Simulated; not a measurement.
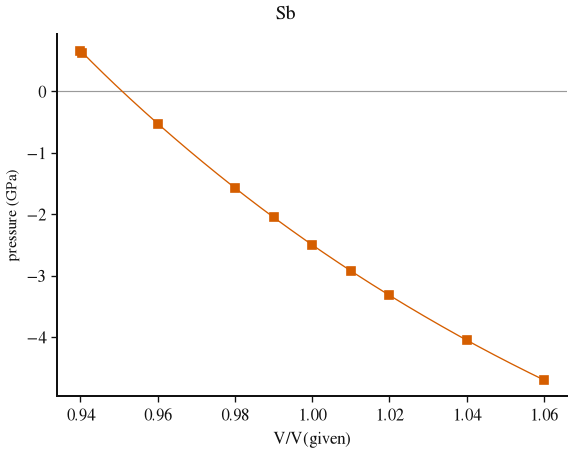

Plotted: pressure against V/V(given) for Sb, space group Pm-3m (No. 221).

Cell as given: a = 3.160 Å, b = 3.160 Å, c = 3.160 Å, α = 90.00°, β = 90.00°, γ = 90.00°; 1 atom.

Calculation: periodic Kohn-Sham DFT of a crystal at fixed atoms, scaled to the stated factor times the given cell; pressure positive in compression. Level: PBE.

method all-electron PAW; relativity scalar; k mesh 13×13×13; occupations Fermi–Dirac; smearing width 0.05 eV; nucleus Gaussian.

V(given) is 31.55 Å³/atom.

The numbers behind the figure:

```json
{"V/V(given)": "0.9400", "pressure (GPa)": "0.664"}
{"V/V(given)": "0.9405", "pressure (GPa)": "0.632"}
{"V/V(given)": "0.9600", "pressure (GPa)": "-0.524"}
{"V/V(given)": "0.9800", "pressure (GPa)": "-1.571"}
{"V/V(given)": "0.9900", "pressure (GPa)": "-2.049"}
{"V/V(given)": "1.0000", "pressure (GPa)": "-2.498"}
{"V/V(given)": "1.0100", "pressure (GPa)": "-2.921"}
{"V/V(given)": "1.0200", "pressure (GPa)": "-3.319"}
{"V/V(given)": "1.0400", "pressure (GPa)": "-4.049"}
{"V/V(given)": "1.0600", "pressure (GPa)": "-4.697"}
```

Limits of the calculation: no spin-orbit coupling on heavy atoms.

Cost: 10 timed runs behind this needed 1.8 to 3.2 s of wall time each (median 1.8 s), on one thread of Intel Xeon 6975P-C (Granite Rapids). Launch command: `dft run input.yaml --threads 1 --pin off --max-ram 3072MiB --backend cpu --events-out ev --progress --plain --runs-dir out`. The hosts were shared, so the times are rough. The program was a development build.
